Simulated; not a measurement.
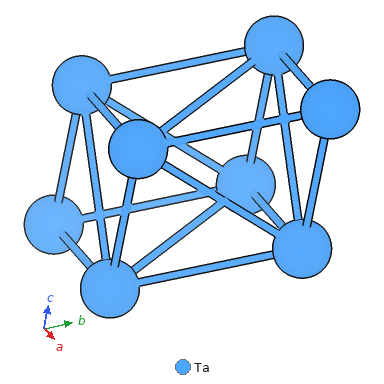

System: Ta, space group Fm-3m (No. 225). The picture shows the cell.

Starting cell:
```yaml
crystal:
  lattice:
    - [0.00000, 2.11000, 2.11000]
    - [2.11000, 0.00000, 2.11000]
    - [2.11000, 2.11000, 0.00000]
  atoms:
    - { symbol: Ta, position: [0.00000, 0.00000, 0.00000] }
```

How it was computed, with an electronic-structure code: deformation of a crystal at fixed volume, lengths along the axis scaled against those across it, fractional coordinates fixed, by plane-wave density functional theory with PAW datasets, free energies less that of the undisturbed cell; scalar-relativistic. Level: r2SCAN, no spin polarisation.

- wave cutoff: 500 eV
- k mesh: 22×22×22
- occupations: Gaussian
- smearing width: 0.15 eV
- k shift: (0, 0, 0) (mesh steps)
- start: as given
- path: tetragonal
- axis direction: (0, 0, 1) (Cartesian unit vector)

Predict the energy change against relative axial ratio. The relative axial ratio takes the values 0.650, 0.707, 0.780, 0.850, 0.920, 0.960, 1.000, 1.050, 1.100, 1.200, 1.300, 1.414, 1.500.

The energy change is −204 meV/atom at relative axial ratio 0.650 and 279 meV/atom at 1.500; the lowest computed point is at relative axial ratio 0.707 (−228 meV/atom); there is a further local minimum at 1.200 (−75 meV/atom); the curve passes over a maximum at 1.000 (0 meV/atom).

```csv
axial ratio relative to the start,energy change (meV/atom)
0.650,-204
0.707,-228
0.780,-193
0.850,-118
0.920,-37
0.960,-8
1.000,0
1.050,-9
1.100,-35
1.200,-75
1.300,-42
1.414,104
1.500,279
```

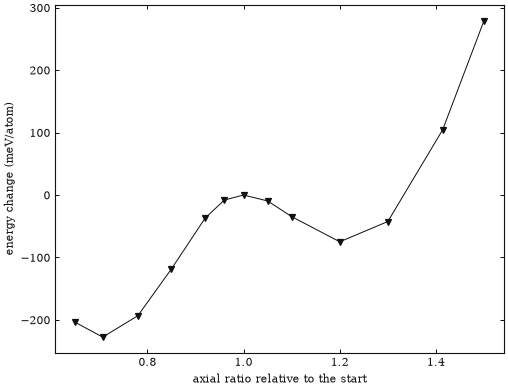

Note: reference crystal is not relaxed.

Time and hardware: 13 of the runs behind this (r2SCAN single point) took 15 to 25 s of wall time each (median 16 s), on one thread of Intel Xeon at 2.5 GHz (Skylake/Cascade Lake) or Intel Xeon at 2.7 GHz. Launch command: `dft run input.yaml --threads 1 --pin off --max-ram 2560MiB --backend cpu --events-out ev --progress --plain --runs-dir out`. The hosts were shared, and the program was a development build.
